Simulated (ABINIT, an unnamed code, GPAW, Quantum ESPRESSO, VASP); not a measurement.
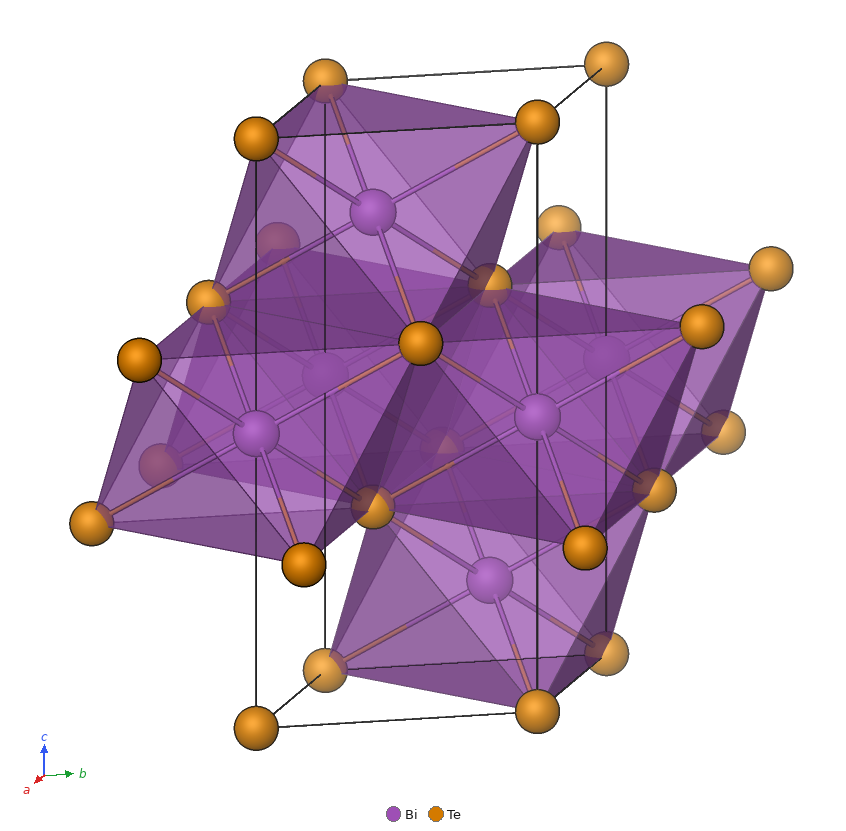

BiTe, space group R-3m (No. 166), a = 4.845 Å, b = 4.845 Å, c = 9.952 Å, α = 90.00°, β = 90.00°, γ = 120.00° (33.72 Å³/atom). View slightly off an axis, drawn as a polyhedral model. The conventional unit cell is drawn as a box. Some atoms of the next cells are drawn as well. The cell is a structure listed in the Materials Project. It needn't be the stable form of this composition.

The cell was scaled uniformly, at fixed shape and fractional positions, in six programs or potential sets. Alike in all runs: functional PBE; k mesh 7 × 7 × 7 on the run's cell of 2 atoms; occupations fermi-dirac, width 0.05 eV; no spin polarisation; no spin-orbit coupling.

Energies from the unnamed code (unnamed-code PAW soft_1):

| volume (Å³/atom) | E − E(lowest point) (meV/atom) |
| --- | --- |
| 31.701 | 22.72 |
| 32.376 | 10.21 |
| 33.050 | 2.82 |
| 33.725 | 0.00 |
| 34.399 | 1.28 |
| 35.074 | 6.22 |
| 35.748 | 14.45 |

Question: What equilibrium volume and bulk modulus do these points give?

Answer: V0 = 33.84 Å³/atom, B0 = 47.8 GPa and B0′ = 4.6. V0 lies 0.3 % above the volume of the cell as given.

The same fit in all programs:

| program | V0 (Å³/atom) | B0 (GPa) | B0′ |
| --- | --- | --- | --- |
| unnamed code (unnamed-code PAW soft_1) | 33.84 | 47.8 | 4.6 |
| GPAW (PAW data 1.2.1) | ? | ? | ? |
| unnamed-code LAPW (all-electron) | 33.84 | 47.8 | 4.5 |
| ABINIT (JTH PAW PBE v2.0) | 33.78 | 48.1 | 4.7 |
| VASP (PBE potentials, release 64 Bi_d, Te) | 33.83 | 47.9 | 4.6 |
| Quantum ESPRESSO (SSSP 1.3 efficiency) | 33.72 | 48.2 | 4.6 |

Question: Estimate the row of GPAW (PAW data 1.2.1).

Answer: V0 = 33.70 Å³/atom, B0 = 48.0 GPa and B0′ = 4.5. The other rows span 33.72 to 33.84 Å³/atom and 47.8 to 48.2 GPa.

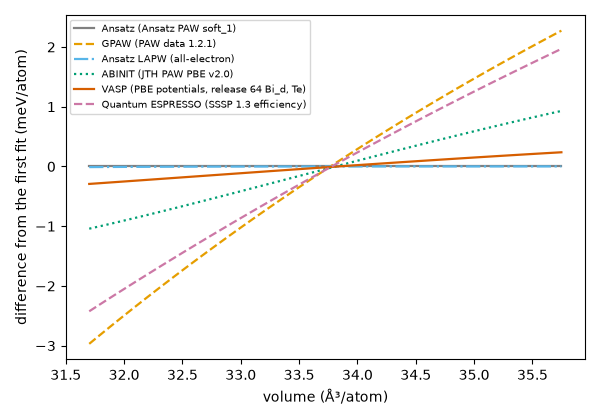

Each fitted curve, counted from its own minimum, less that of the unnamed code (unnamed-code PAW soft_1). With one functional throughout, the spread comes from potentials, basis sets and numerical settings; B0′ is uncertain by a few tenths over so narrow a range.

Caveat: the cell was scaled at fixed shape and fractional positions, which overstates the stiffness of a crystal with free parameters, most of all of layers and chains; spin-orbit coupling is left out, which matters for Bi, in volumes and forces too.

Wall-clock times with 2 atoms in the input: PBE equation of state in the unnamed code (2 runs), 21 to 95 s each on one thread. They ran on various Arm Neoverse and Intel Xeon processors. The hosts were shared with other jobs. The unnamed code was a development build. The version of Quantum ESPRESSO was 7.5.
